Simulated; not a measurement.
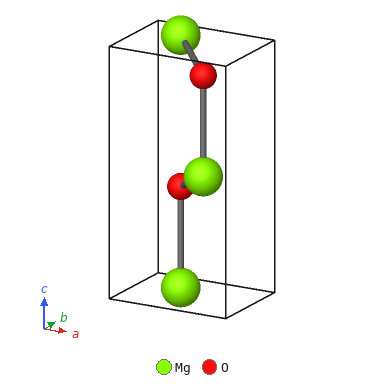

System: MgO, space group P6_3mc (No. 186). The picture shows the cell.

Input of the run:
```
crystal:
  lattice:
    - [3.3077869865, 0.0, 0.0]
    - [-1.6538934933, 2.8646275606, 0.0]
    - [0.0, 0.0, 4.98288167]
  atoms:
    - { symbol: Mg, position: [0.6666666667, 0.3333333333, 0.50215974] }
    - { symbol: Mg, position: [0.3333333333, 0.6666666667, 0.00215974] }
    - { symbol: O, position: [0.6666666667, 0.3333333333, 0.90244026] }
    - { symbol: O, position: [0.3333333333, 0.6666666667, 0.40244026] }
hamiltonian:
  xc: pbe
  pseudopotentials: { kind: paw }
kpoints:
  mp_grid: { grid: [8, 8, 6] }
scf:
  occupations: { method: fixed }
output:
  eigenvalues: true
dielectric:
  method: response
```

Command:
```bash
dft run input.yaml --threads 2 --pin off --max-ram 5632MiB --backend cpu --events-out ev --progress --plain --runs-dir out
```

Method: Born effective charges by linear response at the zone centre, in units of the proton charge, Cartesian axes of the given cell; plane-wave DFT, no spin polarisation. Level: PBE.

k mesh 8×8×6; occupations fixed; potentials built-in PAW; wave cutoff 420 eV; density cutoff 1680 eV; program settings xc grid level 2, xc grid task field_response.

What does the calculation give for the mean Born effective charge of each atom? The cases: Mg 1; Mg 2; O 1; O 2.

All are equal in size, 1.84 e, and the charges add up to 0.00 e. The diagonal components of each atom differ by at most 0.11 e.

| atom | mean Born effective charge (e) | Born charge xx (e) | Born charge zz (e) |
| --- | --- | --- | --- |
| Mg 1 | 1.836 | 1.798 | 1.912 |
| Mg 2 | 1.836 | 1.798 | 1.912 |
| O 1 | −1.836 | −1.798 | −1.912 |
| O 2 | −1.836 | −1.798 | −1.912 |

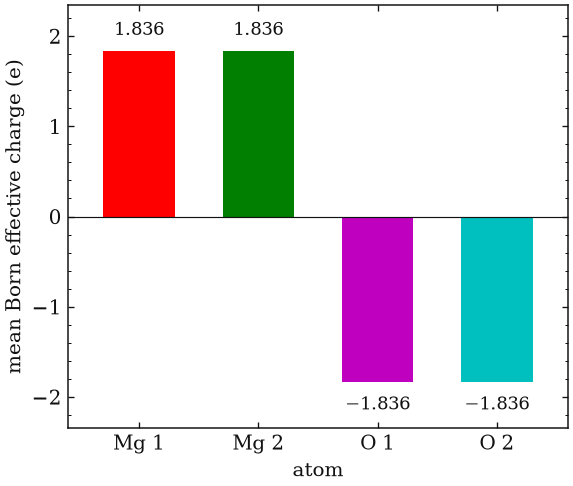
